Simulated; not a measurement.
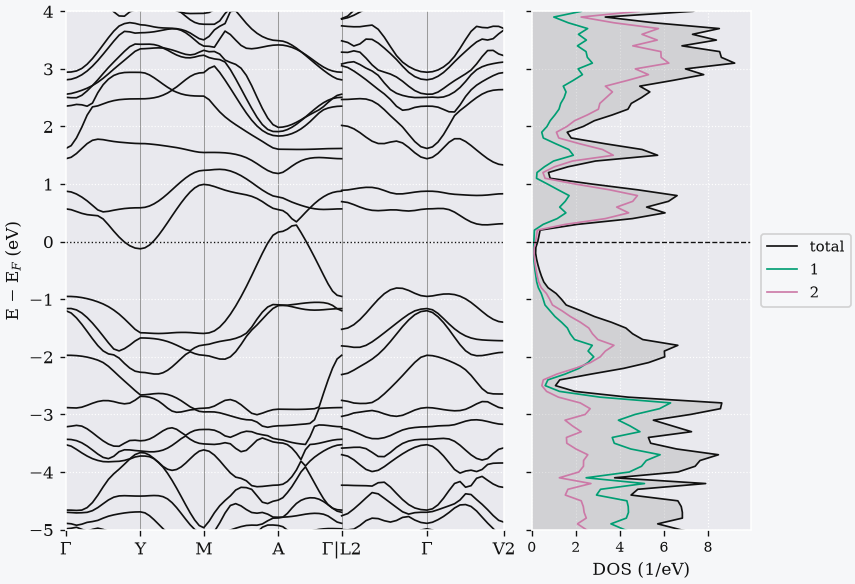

Band structure and density of states. Energies are counted from the Fermi level. The partial curves are projected on Löwdin-orthogonalised atomic shells.

Calculation on W2N3, space group Cm (No. 8), 10 atoms in the cell.

Level of theory: DFT PBEsol, scalar-relativistic, plane waves, PAW, no spin polarisation, 8×8×8 k mesh, 420 eV cutoff, Gaussian smearing of 0.1 eV.

> Assign each number in the legend. The candidates: N, W.

1 is N; 2 is W.

> Metal, semiconductor or insulator?

A metal: 2 bands cross the Fermi level along this path.

Spin-orbit coupling is left out, which matters for W.

Timing: the PBEsol single point behind this (10 atoms in its input) took 5.4 min of wall time on 2 threads of Arm Neoverse V2, with a peak memory of 1.9 GiB. The host was shared, so the time is rough. The program was a development build.
